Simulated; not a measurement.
The calculation's input:

```
crystal:
  lattice:
    - [0.0, -2.5830753501, -2.5830753501]
    - [0.0, 2.5830753501, -2.5830753501]
    - [5.1661507002, 0.0, 0.0]
  atoms:
    - { symbol: Zr, position: [0.5038371943, 0.5033325999, 0.4931272993] }
    - { symbol: Zr, position: [0.9961628057, 0.9966674001, 0.0068727007] }
    - { symbol: S, position: [0.4901160765, 0.5041366256, 0.0051116386] }
    - { symbol: S, position: [0.0098839235, -0.0041366256, 0.4948883614] }
basis:
  ecutwfc: 420
kpoints:
  mp_grid: { grid: [10, 10, 8] }
hamiltonian:
  xc: pbesol
scf:
  occupations: { method: gaussian, width: 0.15 }
output:
  forces: true
  stress: true
  eigenvalues: true
  write_density: true
  write_potential: true
  elf: true
  volumetric_format: npy
relax:
  adjacent_minimum: "off"
  f_tol: 0.01
  max_steps: 80
  cell: { stress_tol: 0.1 }
```

Run with:

```sh
dft run input.yaml --threads 2 --pin off --max-ram 5120MiB --backend cpu --events-out ev --progress --plain --runs-dir out
```

Below, planes, directions and counts refer to the conventional cell (a = 5.06 Å, b = 5.06 Å, c = 5.41 Å, α = 90.00°, β = 90.04°, γ = 90.00°).

The fields are those of the run's last geometry, not of the input's.

Space group C2/m.

Method: DFT PBEsol, scalar-relativistic, plane waves, PAW.

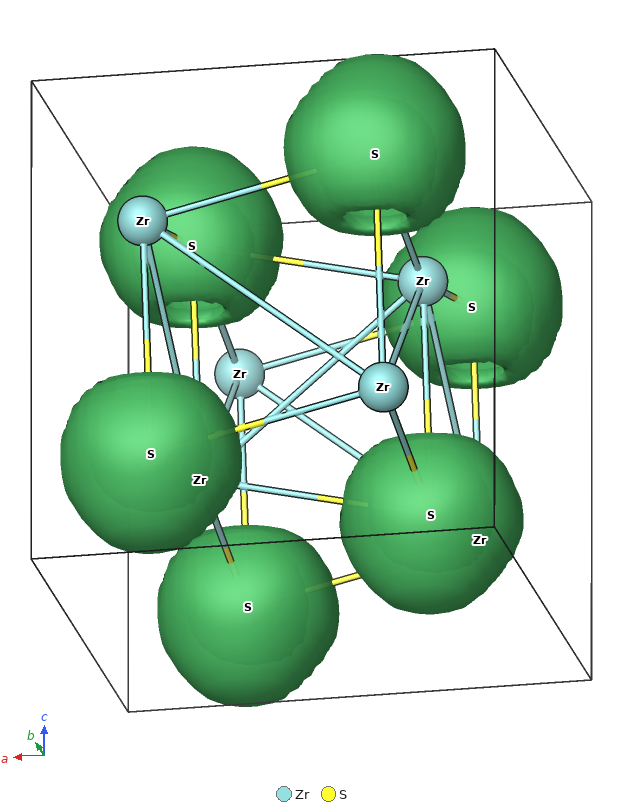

ZrS. Isosurface of the electron localisation function at 0.8 (green), seen at an oblique angle. Only the valence region is drawn (cores and ρ < 0.01 e/Å³ removed). Sticks mark near contacts.

Q: Where are the electrons localised?

A: The ELF exceeds this value in four regions wrapped around S (the valence shell of each), counted in one cell of 8 atoms. Regions shared between cells count once. Along the contacts the grid gives the following. Zr–S (2.58 Å): the ELF peaks at about 0.85 in the valence shell of S, 0.8 Å from its nucleus, and is about 0.25 at the midpoint; no shared electron pair shows on this line. Zr–Zr (3.19 Å): the ELF is about 0.30 at the midpoint (no localised pair shows between them).

Q: Does the calculation give a band gap?

A: It has no gap at the Fermi level in this calculation.

The PBEsol cell relaxation behind this (4 atoms in its input) took 4.8 min of wall time on 2 threads of Arm Neoverse V2, with a peak memory of 0.82 GiB. The host was shared, so the time is rough. The program was a development build.
